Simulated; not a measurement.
System: HgO, space group P3_121 (No. 152).

Input file:
```
crystal:
  lattice:
    - [3.7782222567, 0.0, 0.0]
    - [-1.8891111284, 3.2720364555, 0.0]
    - [0.0, 0.0, 8.9814296631]
  atoms:
    - { symbol: Hg, position: [0.2121014187, 0.2121014187, 0.5] }
    - { symbol: Hg, position: [0.0, 0.7878985813, 0.1666666667] }
    - { symbol: Hg, position: [0.7878985813, 0.0, 0.8333333333] }
    - { symbol: O, position: [0.5792230072, 0.5792230072, 0.0] }
    - { symbol: O, position: [0.0, 0.4207769928, 0.6666666667] }
    - { symbol: O, position: [0.4207769928, 0.0, 0.3333333333] }
basis:
  ecutwfc: 420
kpoints:
  mp_grid: { grid: [9, 9, 4] }
hamiltonian:
  xc: pbe
scf:
  occupations: { method: fixed }
output:
  eigenvalues: true
phonons:
  method: dfpt
  dielectric: true
  rigid_motions: translations
  eigenvectors: true
```

Method: infrared-active and silent optical phonons at the zone centre of an insulator with atoms at rest in the given cell, intensity summed over the level, zero macroscopic field, imaginary frequencies are negative, field response on a mesh refined by the program; PAW. Level: PBE, no spin polarisation.

wave cutoff 420 eV; k mesh 9×9×4; occupations fixed; volume relative to the relaxed cell 0.98.

Describe the result: the infrared spectrum of the zone-centre phonons.

The strongest infrared line is at 566.6 cm⁻¹, followed by 448.2 (29 % of it), 161.7 (20 % of it) and 582.0 (18 % of it).

```csv
frequency (cm⁻¹),degeneracy,infrared ((D/Å)²/amu)
30.7,1,0.001
45.8,2,0.1
64.3,1,0
100.0,2,0.093
121.6,1,1.46
161.7,2,5.57
397.4,1,0
448.2,2,8.06
566.6,1,27.5
582.0,2,4.93
```

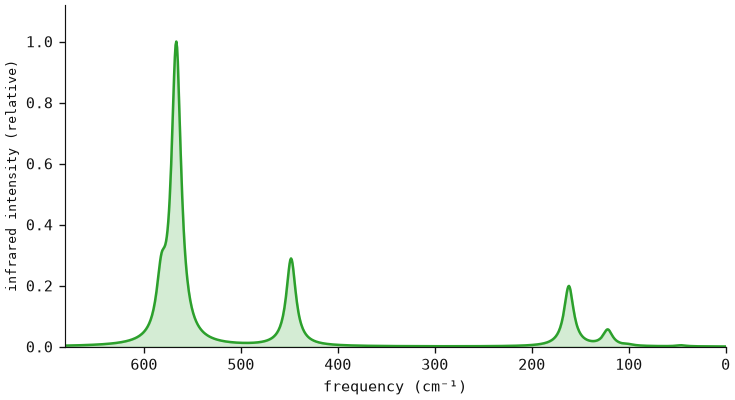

Lines are broadened by Lorentzians of 12 cm⁻¹ full width; the spectrum is scaled to its strongest line. These are zero-field (TO) frequencies; inactive modes don't show.

Limits of the calculation: odd k mesh can miss points on the zone edge.

Time and hardware: the PBE phonon run behind this needed 8.9 min (wall time) on 2 threads (processor not recorded). The program was a development build.
